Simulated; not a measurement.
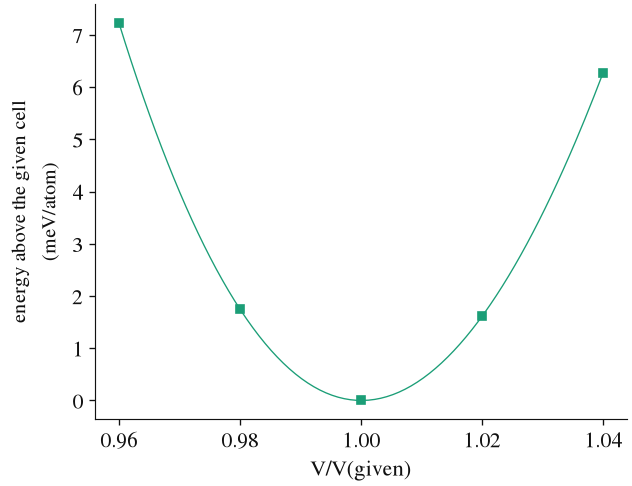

Plotted: energy above the given cell against V/V(given).

How it was computed, with an electronic-structure code: plane-wave density functional theory, PAW datasets, Gaussian smearing 0.05 eV: equation of state, the given zero-pressure cell scaled in volume with shape and atoms relaxed (as far as symmetry leaves them free). Level: r2SCAN with D3(BJ)-ATM, no spin polarisation. The state reached is without moments.

For which of these solids was it computed?
A. HfB, Fm-3m (No. 225), 13.9 Å³/atom
B. WN₂, P6_3/mmc (No. 194), 9.5 Å³/atom
C. Sr₃SnO, Pm-3m (No. 221), 26.9 Å³/atom

C, Sr₃SnO: energy above the given cell from 0.00 meV/atom to 7.23 meV/atom. The others give: HfB, energy above the given cell from 0.00 meV/atom to 12.73 meV/atom; WN₂, energy above the given cell from 0.00 meV/atom to 18.91 meV/atom.

For HfB, limits of the calculation: no spin-orbit coupling, which matters for these elements.

For Sr₃SnO, limits of the calculation: a gap on the mesh alone may be smaller or close between its points; no spin-orbit coupling, which matters for these elements.

For WN₂, limits of the calculation: no spin-orbit coupling, which matters for these elements.

Time and hardware: 15 of the runs behind this (inputs of 2 to 6 atoms) took 0.87 to 15 s of wall time each (median 7.5 s), on 4 threads of various Arm Neoverse processors. Launch command: `dft run input.yaml --threads 4 --pin off --max-ram 8192MiB --backend cpu --events-out ev --progress --plain --runs-dir out`. The hosts were shared with other jobs. The program was a development build.
